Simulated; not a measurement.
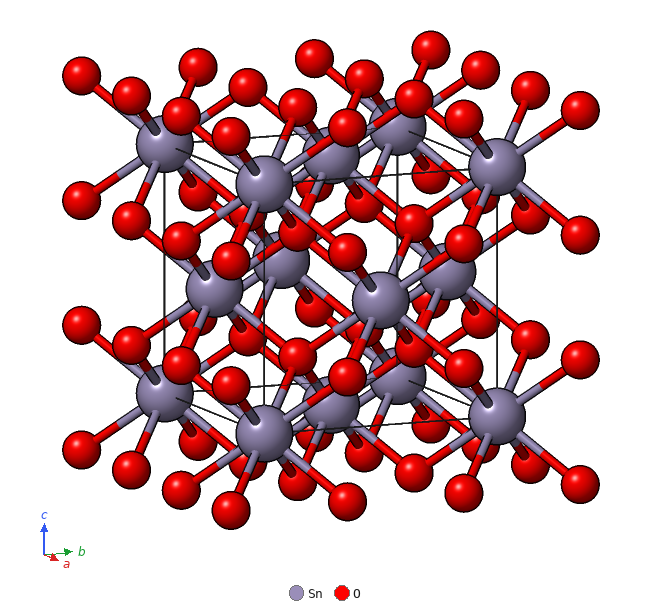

The figure gives a ball-and-stick picture of the atoms, viewed slightly off an axis. The lines enclose the conventional unit cell; boundary atoms appear with their images. A few atoms beyond the faces are included.

Bonds shown: O–Sn up to 2.67 Å (cut-off distances).

The composition is SnO₂.

**Which textbook structure type do you recognise?**

Fluorite (CaF₂ type).

**What lies around O?**

Each O has four Sn in a tetrahedral arrangement.

**What is Sn bonded to?**

Each Sn has eight O in a cubic arrangement.

**How far does the bonding extend?**

The bonds build a three-dimensional framework.

The structure was taken from a structure listed in the Materials Project. Earlier steps of the study may have refined or changed the cell and positions. An electronic-structure calculation with the program was run on it.

The r2SCAN single point behind this (3 atoms in its input) took 1.5 s of wall time on one thread of Intel Xeon 6975P-C (Granite Rapids), with a peak memory of 0.41 GiB. The host was shared with other jobs. The program was a development build.
